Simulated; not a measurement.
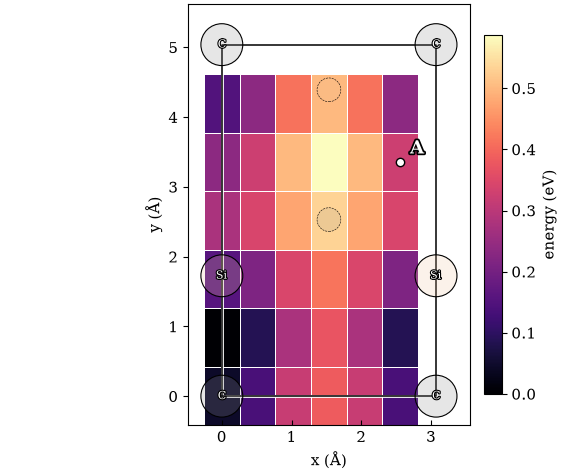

Cu on a SiC(100) slab cut from the P6_3mc phase, its upper half relaxed before the scan (16 atoms of substrate and one adsorbate in a 2 × 1 cell). Cu is moved over the surface cell at a fixed height above a rigid substrate; the origin of the map has the adsorbate above C15; the height is held at 2.20 Å. Places are given modulo a cell vector. The map is drawn in real space over the plane of the surface. The grid has 6 × 6 points; 24 points were computed and 12 follow by symmetry. Places are given in fractions of the 1 × 1 surface cell. All energies are given in eV relative to the lowest grid point. The magnetic moment jumps between some neighbouring points. At a fixed height the lowest place need not be the adsorption site. Computed with DFT PBE+D3(BJ), scalar-relativistic, plane waves, PAW. Settings: cutoff 420 eV, k-mesh 5×5×1, gaussian smearing 0.05 eV, spin-polarised.

The picture shows one coloured cell a grid point, labelled circles for the atoms of the top layer and small ones for the second layer, the outline of one cell of the plane, the point A.

Is A at rest? If not, where is it pushed?

Answer. A, at (5/6, 4/6) of the cell vectors, is not a stationary point. The computed force is 0.34 eV/Å in the plane, pointing right in the picture (components 0.32 and 0.11 eV/Å).

PAW datasets: the set soft_1.

Time and hardware: a run of the calculation behind this (17 atoms in its input) took 31 min on 4 threads of Arm Neoverse V1. The command was `dft run input.yaml --threads 4 --pin off --max-ram 12288MiB --backend cpu --events-out ev --progress --plain --runs-dir out`. The host was shared, and the program was a development build.
